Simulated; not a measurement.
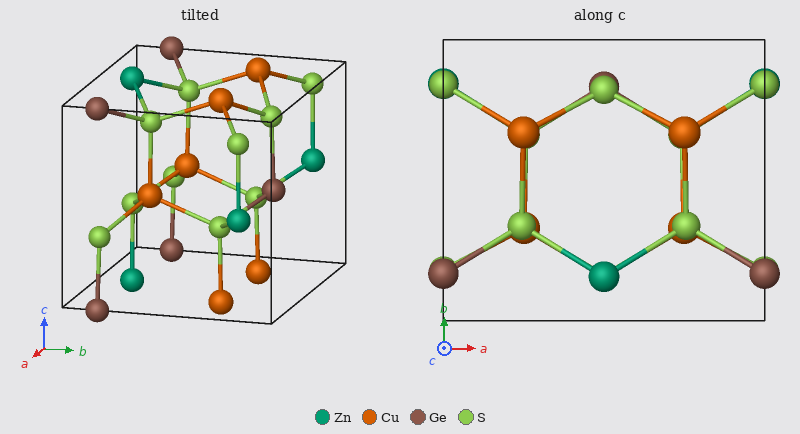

We look at a ball-and-stick model of the crystal slightly off an axis and along the c axis. The conventional unit cell is drawn as a box.

ZnCu2GeS4, space group Pmn2_1 (No. 31), a = 7.414 Å, b = 6.481 Å, c = 6.170 Å, α = 90.00°, β = 90.00°, γ = 90.00°. Source of the structure: a structure listed in the Materials Project. Earlier steps of the study may have refined or changed the cell and positions. An electronic-structure calculation with the program was run on it.

This one geometry was computed with an electronic-structure code (DFT, plane waves, PAW) at five levels of theory: PBE, HSE06, PBE0, r2SCAN and PBE with spin-orbit coupling. It was relaxed beforehand with r2SCAN.

Which level gives the highest pressure at this volume, and what does that say about its equilibrium volume?

Highest: PBE (2.6 GPa) and PBE with spin-orbit coupling (2.6 GPa), which points to the largest equilibrium volume. Lowest, with the smallest volume: r2SCAN (0.0 GPa). Levels within 0.5 GPa of each other can't be told apart.

How does the band gap change with the level of theory?

PBE with spin-orbit coupling: a gap of 0.58 eV, direct; PBE: a gap of 0.58 eV, direct; r2SCAN: a gap of 0.91 eV, direct; HSE06: a gap of 1.79 eV, direct; PBE0: a gap of 2.50 eV, direct.

Collect the results in a table.

| level | cutoff (eV) | k-mesh of the run's cell | gap (eV) | pressure (GPa) |
| --- | --- | --- | --- | --- |
| PBE | 420 | 4×4×4 | 0.58 | 2.6 |
| HSE06 | 420 | 2×2×2 | 1.79 | 1.3 |
| PBE0 | 420 | 2×2×2 | 2.50 | 1.1 |
| r2SCAN | 500 | 4×4×4 | 0.91 | 0.0 |
| PBE with spin-orbit coupling | 420 | 4×4×4 | 0.58 | 2.6 |

Gaps are taken on the k-mesh, the band path or extra points of each run.

Timing: 5 timed runs behind this (inputs of 16 atoms) took 20 to 70 s of wall time each (median 28 s), on one NVIDIA H100 GPU, with 2 threads of AMD EPYC 7R13 (Zen 3). For example: r2SCAN single point, 22 s; PBE band structure, 28 s; HSE06 single point, 53 s; PBE0 single point, 70 s. This isn't a like-for-like benchmark. The hosts were shared, and the program was a development build.
